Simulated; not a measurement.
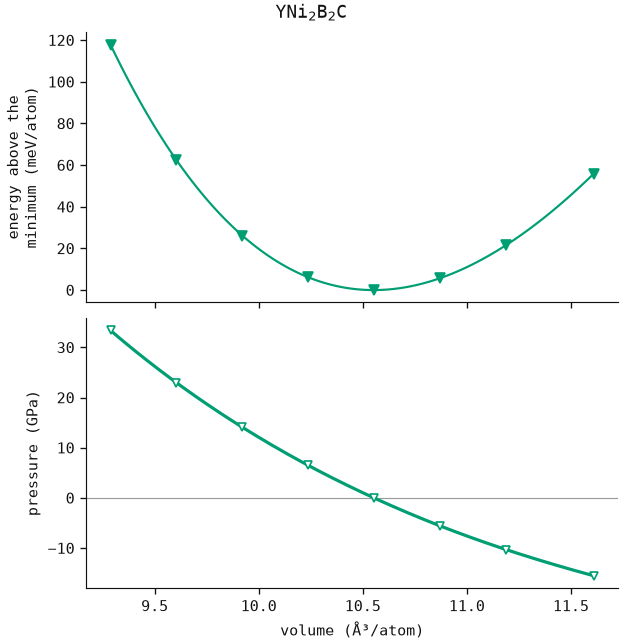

Plotted: energy above the minimum and pressure against volume for YNi₂B₂C, space group I4/mmm (No. 139).

Starting cell:
```
CELL_PARAMETERS angstrom
-1.75084 1.75084 5.16473
1.75084 -1.75084 5.16473
1.75084 1.75084 -5.16473
ATOMIC_POSITIONS crystal
Y 0.50000 0.50000 0.00000
Ni 0.75000 0.25000 0.50000
Ni 0.25000 0.75000 0.50000
B 0.14448 0.14448 0.00000
B 0.85552 0.85552 0.00000
C 0.00000 0.00000 0.00000
```

Computed with an electronic-structure code: third-order Birch-Murnaghan fit to density functional energies at scaled volumes of the given relaxed cell, shape and atoms relaxed at each volume (as far as symmetry leaves them free); energies count from the fitted minimum; plane waves with PAW datasets, Γ-centred k mesh. Level: PBEsol, no spin polarisation.

wave cutoff 420 eV; k mesh 14×14×14; occupations Gaussian; smearing width 0.1 eV.

Question: Give the fitted equation-of-state parameters.

Answer: A third-order Birch–Murnaghan fit gives V0 = 10.55 Å³/atom, B0 = 200 GPa and B′ = 4.2.

Question: How does the pressure vary with volume?

Answer: It falls from 33.37 GPa at volume 9.288 Å³/atom to −15.53 GPa at 11.610 Å³/atom, and changes sign near 10.55 Å³/atom.

Question: Is there a gap?

Answer: No, the levels on the k mesh show a metal at every point.

Caveats: no spin polarisation, a magnetic state may lie lower.

Wall times with 6 atoms in the input, where recorded: PBEsol fixed-volume relaxation (7 runs), 22 to 72 s each; PBEsol cell relaxation, 1.8 min. They ran on 2 threads of AMD EPYC 9R45 (Zen 5) or Arm Neoverse V2. Launch command: `dft run input.yaml --threads 2 --pin off --max-ram 5120MiB --backend cpu --events-out ev --progress --plain --runs-dir out`. This isn't a like-for-like benchmark. The hosts were shared, and the program was a development build.
